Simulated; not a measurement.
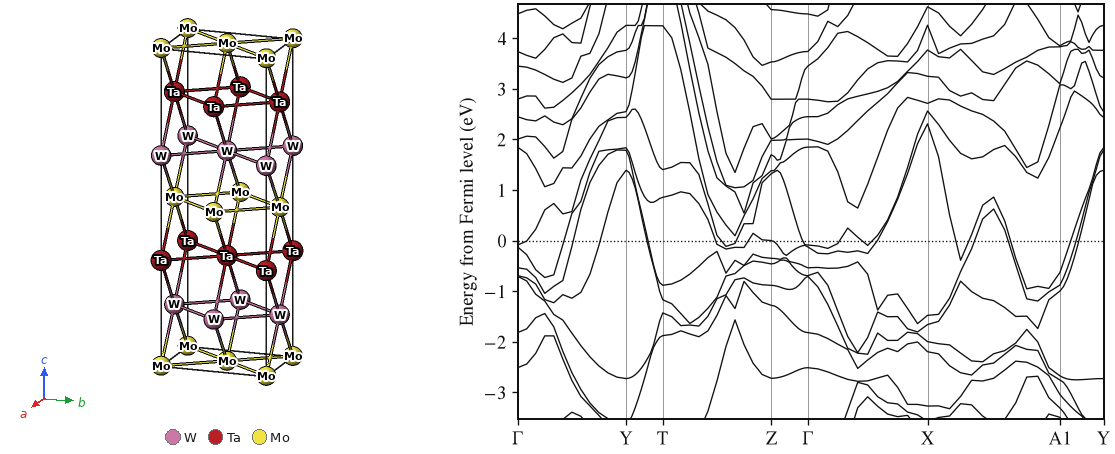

Band structure of TaWMo, space group Fmm2, 3 atoms in the primitive cell (a = 7.12 Å, b = 6.93 Å, c = 2.79 Å, α = 82.38°, β = 74.76°, γ = 22.86°), beside the structure. Method: PBEsol, all-electron LAPW, no spin polarisation, no spin-orbit coupling, 10×10×10 k mesh, Fermi-Dirac smearing of 0.05 eV. Energies are counted from the Fermi level. The path runs straight from each named point to the next.

A metal: bands cross the Fermi level along this path. At Γ the nearest levels lie 0.09 eV below and 1.85 eV above the Fermi level.

Spin-orbit coupling is left out, which matters for W and Ta. The cell is at −6 GPa in this functional. The cell comes from a database of computed structures, and whether it is the stable form of this composition wasn't checked. Bands are joined in order of energy, so crossings between the computed points show as kinks or gaps. In reduced coordinates of the cell that was run, Y is (0.5, 0, 0.5), T is (1, 0.5, 0.5), Z is (0.5, 0.5, 0), X is (0, 0.387, 0.387) and A1 is (0.5, 0.141, 0.641).

The PBEsol band structure behind this (3 atoms in its input) needed 3.4 min of wall time on 2 threads of Arm Neoverse V1, with a peak memory of 1.2 GiB. Command: `dft run input.yaml --threads 2 --pin off --max-ram 8192MiB --backend cpu --events-out ev --progress --plain --runs-dir out`. The host was shared, and the program was a development build.
